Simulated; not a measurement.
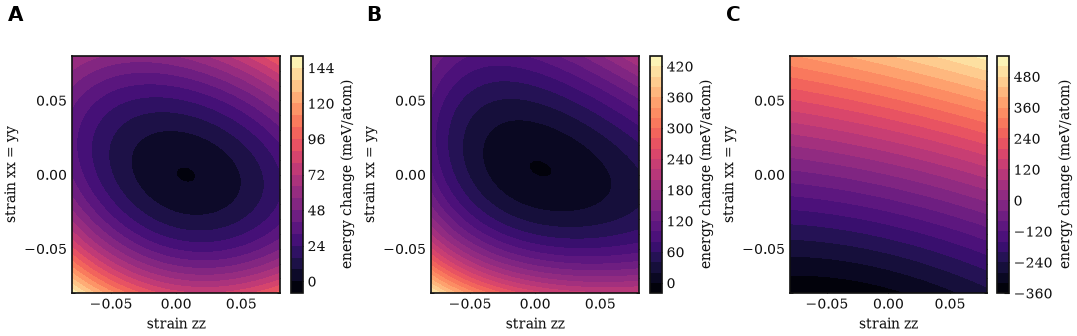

Each panel shows the map of the energy change over strain zz and strain xx = yy for one of these solids: ScF₃, R32 (No. 155), 16.3 Å³/atom; Sr, P6_3/mmc (No. 194), 56.7 Å³/atom; SrO, Fm-3m (No. 225), 17.0 Å³/atom.

Calculation: biaxial strain in the xy plane and strain along z of a crystal, fractional coordinates fixed, by plane-wave density functional theory with PAW datasets, free energies less that of the undisturbed cell, pressure positive in compression. Level: r2SCAN, no spin polarisation.

Question: Which panel belongs to which solid?

Answer: A is Sr (energy change from 0 meV/atom to 151 meV/atom); B is SrO (energy change from 0 meV/atom to 428 meV/atom); C is ScF₃ (energy change from −350 meV/atom to 535 meV/atom).

For ScF₃, limits of the calculation: reference crystal is not relaxed.

For Sr, limits of the calculation: reference crystal is not relaxed.

For SrO, limits of the calculation: reference crystal is not relaxed.

Timing: 75 of the runs behind this (r2SCAN single point; inputs of 2 to 4 atoms) took 1.6 to 30 s of wall time each (median 8.8 s), on one thread of Arm Neoverse V2. The hosts were shared with other jobs. The program was a development build.
